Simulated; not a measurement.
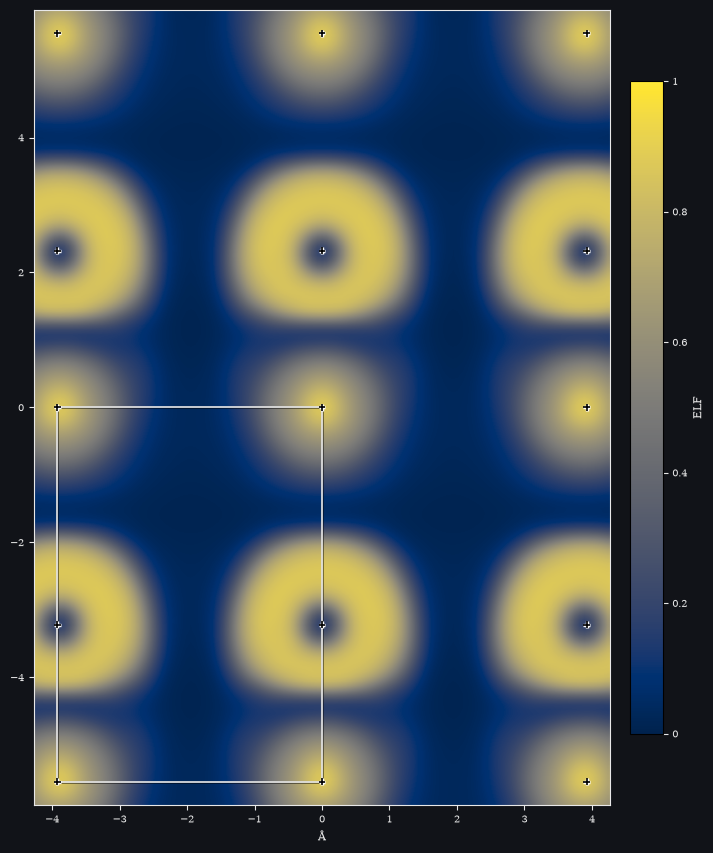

The ELF on a plane through atoms (crosses mark nuclei in the plane).

Computed with an electronic-structure code, DFT PBE, scalar-relativistic, plane waves, PAW.

Candidates:
A. ZrSiO4, a = 6.68 Å, b = 6.68 Å, c = 6.02 Å, α = 90.00°, β = 90.00°, γ = 90.00°. Space group I4₁/amd; a cell that goes back to a database of computed crystals (as listed there, or changed since), not necessarily the ambient phase.
B. Pd, a = 2.75 Å, b = 2.75 Å, c = 4.05 Å, α = 90.00°, β = 90.00°, γ = 90.00°. Space group I4/mmm; changed on purpose from its base cell (strain +0.000 along x and y, +0.040 along z, atoms carried along).
C. AgCl, a = 3.92 Å, b = 3.92 Å, c = 5.55 Å, α = 90.00°, β = 90.00°, γ = 90.00°. Space group I4mm; changed on purpose from its base cell (atom 2 (Cl) moved by (-0.450, +0.000) A along x and y); not relaxed (largest force 1.4 eV/Å); computed pressure about 6 GPa in this cell.

Which system is this?

Candidate C: AgCl on the (010) plane of the conventional cell, which holds Ag and Cl. Ag–Cl (2.32 Å): the ELF peaks at about 0.85 in the valence shell of Cl, 0.7 Å from its nucleus, and is about 0.20 at the midpoint: no localised pair shows between them.

Wall time of the runs: PBE single point (2 runs), 4.1 to 8.6 s each on one thread; PBE cell relaxation (12 atoms), 66 s on 4 threads. They ran on various Arm Neoverse processors. The times give a sense of scale, and aren't a controlled comparison. The hosts were shared with other jobs. The program was a development build.
